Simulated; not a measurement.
The input:

```
crystal:
  lattice:
    - [3.1015629164, 0.0, 0.0]
    - [-1.5507814582, 7.3453579744, 0.0]
    - [0.0, 0.0, 25.4523326558]
  atoms:
    - { symbol: Ru, position: [0.4210253744, 0.8420507488, 0.3339576028] }
    - { symbol: Al, position: [0.2298244163, 0.4596488325, 0.3577942075] }
    - { symbol: Al, position: [0.0445733492, 0.0891466984, 0.3808890522] }
    - { symbol: Al, position: [0.8593222821, 0.7186445642, 0.403983897] }
    - { symbol: Ru, position: [0.668121324, 0.336242648, 0.4278205016] }
    - { symbol: Ru, position: [0.4655987236, 0.9311974472, 0.4530685506] }
    - { symbol: Al, position: [0.2743977655, 0.5487955309, 0.4769051552] }
    - { symbol: Al, position: [0.0891466984, 0.1782933968, 0.5] }
    - { symbol: Al, position: [0.9038956313, 0.8077912626, 0.5230948448] }
    - { symbol: Ru, position: [0.7126946732, 0.4253893464, 0.5469314494] }
    - { symbol: Ru, position: [0.5101720728, 0.0203441456, 0.5721794984] }
    - { symbol: Al, position: [0.3189711147, 0.6379422293, 0.596016103] }
    - { symbol: Al, position: [0.1337200476, 0.2674400952, 0.6191109478] }
    - { symbol: Al, position: [0.9484689805, 0.896937961, 0.6422057925] }
    - { symbol: Ru, position: [0.7572680224, 0.5145360448, 0.6660423972] }
basis:
  ecutwfc: 420
kpoints:
  mp_grid: { grid: [10, 4, 1] }
hamiltonian:
  xc: pbe
scf:
  occupations: { method: gaussian, width: 0.1 }
output:
  forces: true
  eigenvalues: true
  write_density: true
  write_potential: true
  elf: true
  volumetric_format: npy
relax:
  adjacent_minimum: "off"
  f_tol: 0.03
  max_steps: 70
  constraints: [{ sites: [0, 1, 2, 3, 4, 5, 6] }]
efield:
  axis: 3
  dipole_correction: true
  ramp_width: 0.04
```

Command:
```bash
dft run input.yaml --threads 2 --pin off --max-ram 5120MiB --backend cpu --events-out ev --progress --plain --runs-dir out
```

What does the potential across the slab give for the work function?

The work function is 3.96 eV on the top face and 3.95 eV on the bottom face. The two vacuum levels nearly agree, so the slab has next to no dipole along its normal. The outermost atoms are 8.3 Å apart, which leaves 17.2 Å of vacuum in a cell 25.5 Å high.

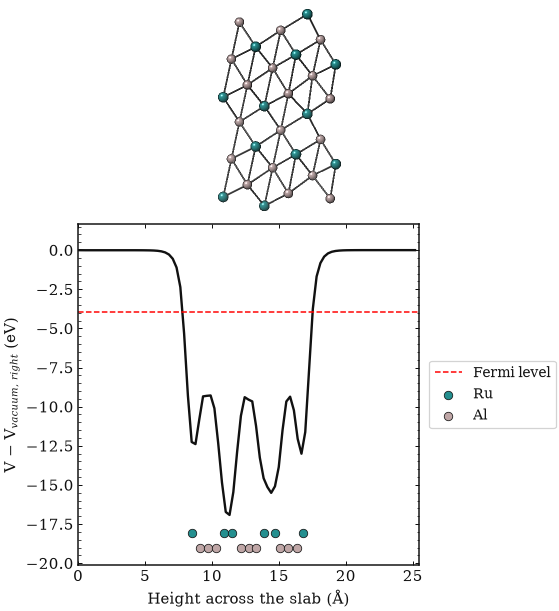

Plane-averaged electrostatic potential energy of an electron across the slab; circles at the bottom mark the heights of the atoms (positions after relaxation). The structure is drawn too.

Cost: a run of the PBE relaxation behind this (15 atoms in its input) took 4.4 min (wall time) on 2 threads of AMD EPYC 7R43 (Zen 3), with a peak memory of 1.3 GiB. The host was shared, and the program was a development build.
